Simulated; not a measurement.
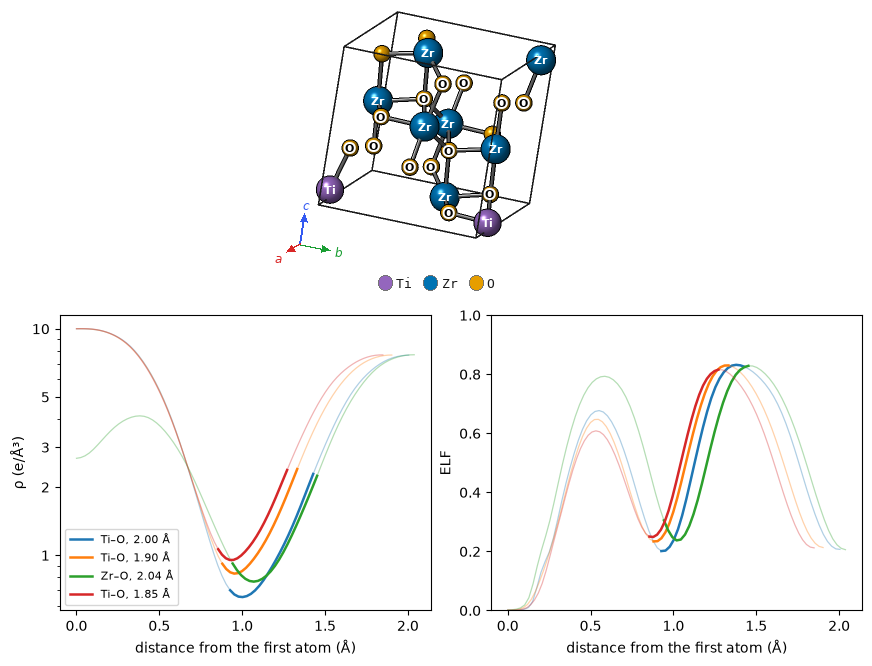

The picture shows: Zr7TiO16 (cell with a defect). Valence electron density and electron localisation function along straight lines between neighbouring atoms. Thin, pale parts lie inside the atomic spheres. The structure is drawn too.

Computed without spin polarisation.

All numbers below come from an electronic-structure code, DFT PBEsol, scalar-relativistic, plane waves, PAW.

In a PAW calculation such maps are meaningful between the atoms, not at the nuclei.

Compare the contacts.

Answer. Ti–O (2.00 Å): the density is about 0.65 e/Å³ at the midpoint; the ELF peaks at about 0.85 in the valence shell of O, 0.6 Å from its nucleus, and is about 0.25 at the midpoint: no shared electron pair shows on this line.
Ti–O (1.90 Å): ρ at the midpoint is about 0.83 e/Å³; the ELF peaks at about 0.85 in the valence shell of O, 0.6 Å from its nucleus, and is about 0.25 at the midpoint: no localised pair shows between them.
Zr–O (2.04 Å): ρ at the midpoint is about 0.79 e/Å³; the ELF peaks at about 0.85 in the valence shell of O, 0.6 Å from its nucleus, and drops to about 0.25 between the two atoms; no localised pair shows between them.
Ti–O (1.85 Å): ρ at the midpoint is about 0.95 e/Å³; the ELF peaks at about 0.80 in the valence shell of O, 0.6 Å from its nucleus, and is about 0.25 at the midpoint; no shared electron pair shows on this line.

Timing: the PBEsol relaxation behind this (24 atoms in its input) took 30 s of wall time on 8 threads of Arm Neoverse V1, with a peak memory of 0.96 GiB. The command was `dft run input.yaml --threads 8 --pin off --max-ram 16384MiB --backend cpu --events-out ev --progress --plain --runs-dir out`. The host was shared, and the program was a development build.
